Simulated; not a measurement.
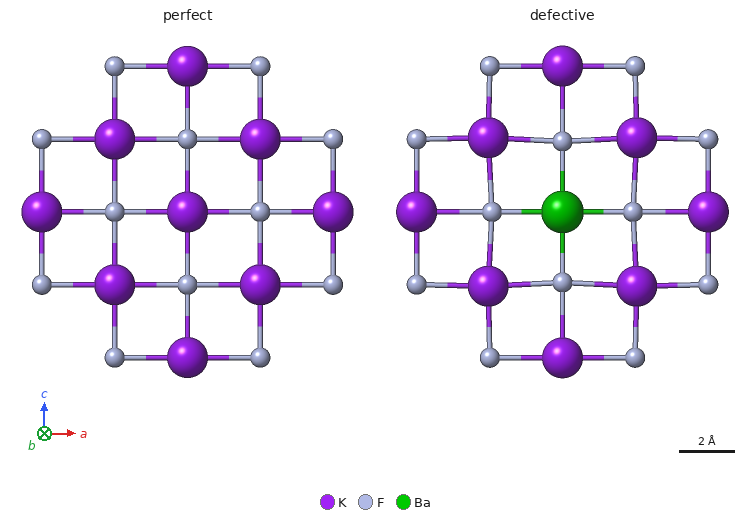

Left: perfect KF. Right: the same region with one point defect, after relaxing the atoms in a supercell of 54 sites. The picture is a ball-and-stick view of the atoms within 6.0 Å of one point, in a slice 5.0 Å thick across the line of sight, seen along the b axis.

Computed with DFT, PBE, plane-wave PAW, default files, scalar-relativistic. Settings: plane-wave cutoff 420 eV; k-point mesh 2 × 2 × 2; occupations fermi dirac; smearing width 0.01 eV; no spin polarisation. A uniform background neutralises the charged cell. The axes drawn are those of the host's conventional cell.

**Which defect is it?**

A potassium atom is replaced by barium.

The charge state of the cell is +1.

**What does the relaxation do around it?**

In the host the K atom has 6 F at 2.65 Å; the Ba atom ends with 6 F at 2.57 Å. Of the host's atoms, a fluorine atom moves furthest from its site, by 0.08 Å. Relaxing the atoms from the host's sites lowers the energy by 0.41 eV.

Limits of the set-up: the cell is charged, on a uniform background, and energies carry no finite-size correction.

Timing: the run behind this (54 atoms in its input) took 3 min on one thread of Intel Xeon Platinum 8488C (Sapphire Rapids), with a peak memory of 2.1 GiB. Command: `dft run input.yaml --threads 1 --pin off --max-ram 3072MiB --backend cpu --events-out ev --progress --plain --runs-dir out`. The machine was shared, so the time is rough. The program was a development build.
